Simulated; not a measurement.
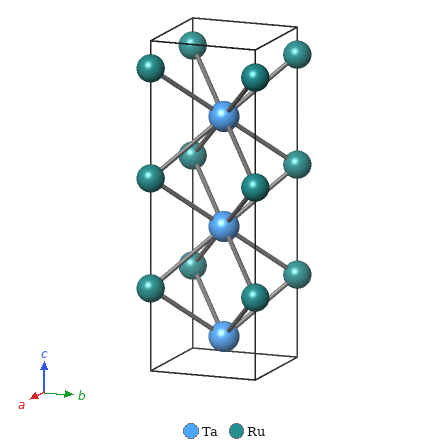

System: TaRu, space group Pm-3m (No. 221). The picture shows the cell.

The given structure:
```
CELL_PARAMETERS angstrom
0.00000 -3.13981 0.00000
0.00000 0.00000 -3.13981
9.41942 0.00000 0.00000
ATOMIC_POSITIONS crystal
Ta 0.50000 0.50000 0.08332
Ta 0.50000 0.50000 0.41665
Ta 0.50000 0.50000 0.74998
Ru 0.00000 0.00000 0.24998
Ru 0.00000 0.00000 0.58332
Ru 0.00000 0.00000 0.91665
```

Computed with an electronic-structure code: rigid opening of a crystal across a plane by lengthening cell vector c along the normal, one cut a cell, unrelaxed, by plane-wave density functional theory with PAW datasets, free energies less that of the undisturbed cell; scalar-relativistic. Level: PBEsol, no spin polarisation.

| setting | value |
| --- | --- |
| wave cutoff | 420 eV |
| k mesh | 19×19×7 |
| occupations | Gaussian |
| smearing width | 0.15 eV |
| k shift | (0, 0, 0) (mesh steps) |
| start | relaxed |
| height of the cut | 0 (fraction of cell vector c) |

What does the calculation give for the separation energy and traction against opening? The opening takes the values −0.30, 0.00, 0.25, 0.50, 1.00, 1.50, 2.00, 3.00, 4.50, 6.00 Å.

The energy levels off at about 6700 mJ/m², the work of separating the two rigid halves, or 3350 mJ/m² for each new face on average. The energy rises on both sides of the starting structure, which is therefore the lowest of these points. The separation energy is 577.2 mJ/m² at opening −0.30 Å and 6703.2 mJ/m² at 6.00 Å; the lowest computed point is at opening 0.00 Å (0.0 mJ/m²), in a single well. The traction goes from −47.88 GPa at opening −0.30 Å to 0.05 GPa at 6.00 Å, not monotonically, with a high of 33.73 GPa at 1.00 Å.

| opening (Å) | separation energy (mJ/m²) | traction (GPa) |
| --- | --- | --- |
| −0.30 | 577.2 | −47.88 |
| 0.00 | 0.0 | −0.07 |
| 0.25 | 190.1 | 15.10 |
| 0.50 | 722.0 | 26.31 |
| 1.00 | 2285.3 | 33.73 |
| 1.50 | 3858.5 | 27.65 |
| 2.00 | 5002.7 | 18.32 |
| 3.00 | 6179.1 | 6.81 |
| 4.50 | 6659.2 | 0.90 |
| 6.00 | 6703.2 | 0.05 |

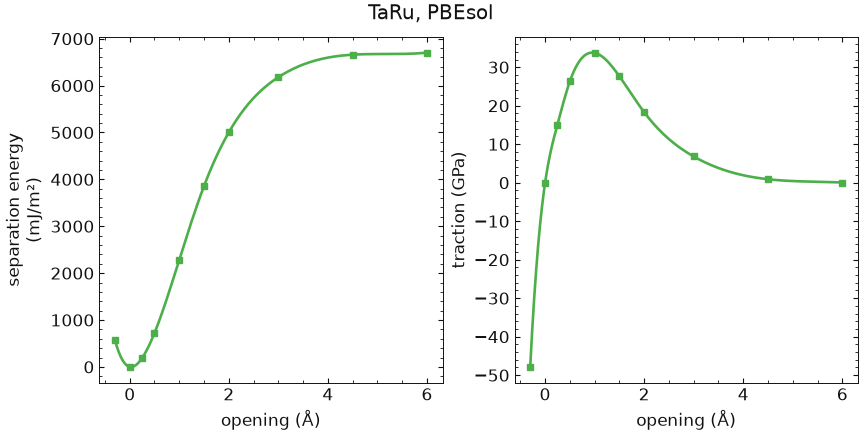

Run times: 10 of the runs behind this (PBEsol single point; inputs of 6 atoms) took 13 to 64 s of wall time each (median 29 s), on 2 threads of Intel Xeon 6975P-C (Granite Rapids). Launch command: `dft run input.yaml --threads 2 --pin off --max-ram 5120MiB --backend cpu --events-out ev --progress --plain --runs-dir out`. The hosts were shared, and the program was a development build.
